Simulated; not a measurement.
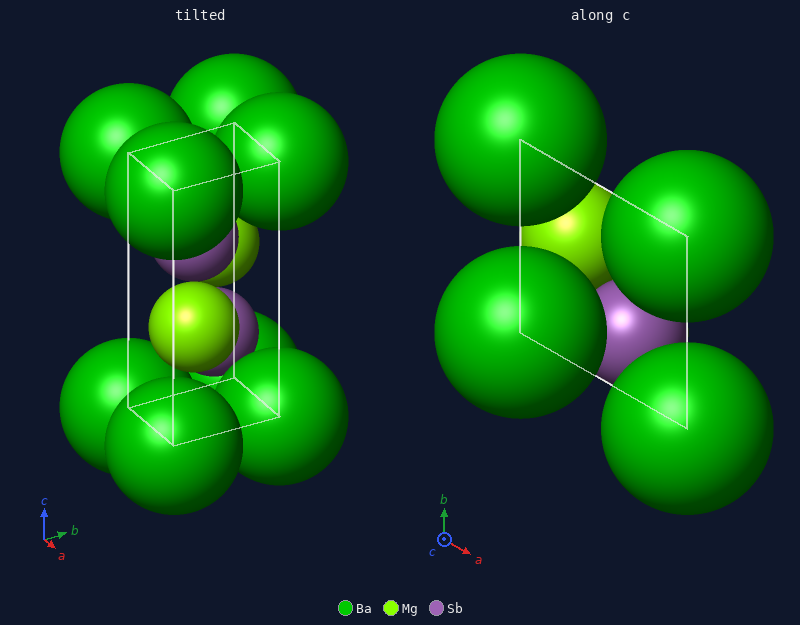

Crystal structure, space-filling style, seen slightly off an axis and along the c axis. The simulation cell is outlined; an atom on or near a face, edge or corner is repeated at each equivalent position.

Input
```yaml
crystal:
  lattice:
    - [4.7904226743, 0.0, 0.0]
    - [-2.3952113371, 4.1486277308, 0.0]
    - [0.0, 0.0, 8.1913059074]
  atoms:
    - { symbol: Ba, position: [0.0, 0.0, 0.0] }
    - { symbol: Mg, position: [0.3333333333, 0.6666666667, 0.6231053311] }
    - { symbol: Mg, position: [0.6666666667, 0.3333333333, 0.3768946689] }
    - { symbol: Sb, position: [0.3333333333, 0.6666666667, 0.2692448011] }
    - { symbol: Sb, position: [0.6666666667, 0.3333333333, 0.7307551989] }
kpoints:
  mp_grid: { grid: [6, 6, 4] }
  band_path:
    path:
      - [0.0, 0.0, 0.0]
      - [0.5, 0.0, 0.0]
      - [0.3333333333, 0.3333333333, 0.0]
      - [0.0, 0.0, 0.5]
      - [0.5, 0.0, 0.5]
      - [0.3333333333, 0.3333333333, 0.5]
      - [0.0, 0.5, 0.0]
    npoints: 1
hamiltonian:
  xc: r2scan
scf:
  occupations: { method: fixed }
  n_extra_bands: 5
output:
  forces: true
  stress: true
  eigenvalues: true
```
Run as:
```sh
dft run input.yaml --threads 2 --pin off --max-ram 20275MiB --backend cpu --events-out ev --progress --plain --runs-dir out
```

Results below were computed with DFT, r2SCAN, plane waves, PAW; the settings were a 500 eV plane-wave basis, a 6×6×4 grid in reciprocal space, no spin polarisation.

### Is the electronic structure metallic or gapped?

A semiconductor at this level, with a gap of 1.20 eV, indirect; the smallest direct gap is 1.97 eV.

### What pressure does the calculation give for this cell?

The computed pressure is 0.0 GPa, close to zero.

Provenance: a structure as deposited in the Crystallography Open Database. Earlier steps of the study may have refined or changed the cell and positions. It went into a calculation with the program.

Time and hardware: the r2SCAN single point behind this (5 atoms in its input) took 6.9 s of wall time on 2 threads of AMD EPYC 7R13 (Zen 3), with a peak memory of 1 GiB. The host was shared, so the time is rough. The program was a development build.
